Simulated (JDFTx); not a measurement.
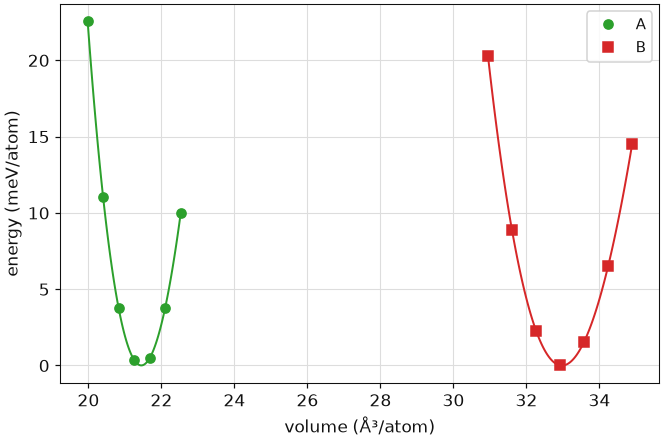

The figure compares two calculations of the energy against volume, each curve from its own zero. The first is for BeTe, space group F-43m (No. 216).

The cell holds 2 atoms.

How it was computed, with JDFTx 1.7.0 (patched build): plane-wave DFT, no spin polarisation; energies at scaled volumes of the given cell, shape and fractions fixed, counted from the fit's minimum, third-order Birch-Murnaghan fit. Level: LDA.

k mesh 8×8×8; occupations Fermi–Dirac; smearing width 0.05 eV; potentials PseudoDojo SR LDA 0.4.1 standard; wave cutoff 1197 eV; density cutoff 9578 eV.

In the second, Be is replaced by Cd on all its sites, which gives CdTe in the same structure. The second calculation uses wave cutoff 1387.781 eV and k mesh 7×7×7.

Which of A and B is the second calculation, and what did the change do?

Answer. B. The equilibrium volume rises from 21.45 to 32.97 Å³/atom (+54 %) and the bulk modulus falls from 63.8 to 46.2 GPa (−28 %).

V0 and the bulk modulus come from third-order Birch–Murnaghan fits.
